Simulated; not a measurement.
```cif
data_structure
_symmetry_space_group_name_H-M 'P 1'
_symmetry_Int_Tables_number 1
_cell_length_a 4.6321
_cell_length_b 3.2754
_cell_length_c 4.6321
_cell_angle_alpha 90.000
_cell_angle_beta 90.000
_cell_angle_gamma 90.000
_cell_volume 70.28
loop_
_atom_site_label
_atom_site_type_symbol
_atom_site_fract_x
_atom_site_fract_y
_atom_site_fract_z
_atom_site_occupancy
Au1 Au 0.00000 0.22710 0.75000 1
Au2 Au 0.50000 0.72710 0.75000 1
Au3 Au 0.50000 0.27290 0.25000 1
Au4 Au 0.00000 0.77290 0.25000 1
```

Space group Cmcm; a cell that goes back to a database of computed crystals (as listed there, or changed since), not necessarily the ambient phase; not relaxed (largest force 0.4 eV/Å).

All numbers below come from DFT r2SCAN, scalar-relativistic, plane waves, PAW.

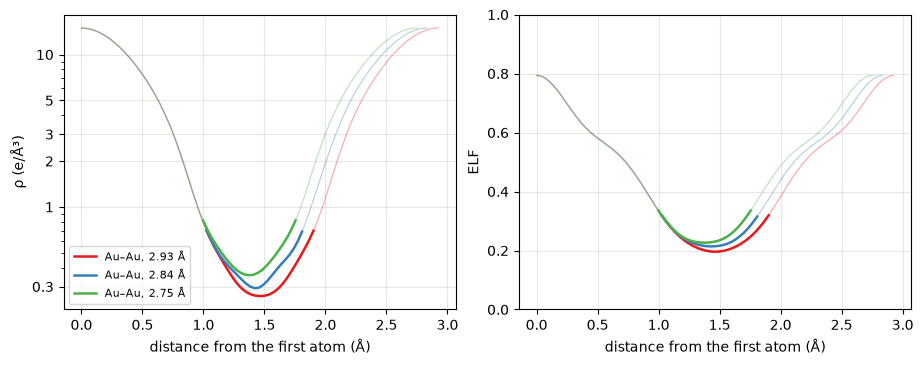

Au. Valence electron density and ELF along straight lines between neighbouring atoms. Thin, pale parts lie inside the atomic spheres.

Core electrons are frozen (PAW), and the valence fields are smoothed inside the atomic spheres.

Compare the contacts.

Answer. Au–Au (2.93 Å): the density is about 0.26 e/Å³ at the midpoint; the ELF is about 0.20 at the midpoint; no localised pair shows between them.
Au–Au (2.84 Å): the density is about 0.29 e/Å³ at the midpoint; the ELF is about 0.20 at the midpoint; no localised pair shows between them.
Au–Au (2.75 Å): ρ is about 0.36 e/Å³ halfway; the ELF is about 0.25 at the midpoint: no shared electron pair shows on this line.

Run time: the r2SCAN single point behind this (2 atoms in its input) took 46 s of wall time on 2 threads of Intel Xeon at 2.7 GHz, with a peak memory of 1.1 GiB. Launch command: `dft run input.yaml --threads 2 --pin off --max-ram 5120MiB --backend cpu --events-out ev --progress --plain --runs-dir out`. The host was shared with other jobs. The program was a development build.
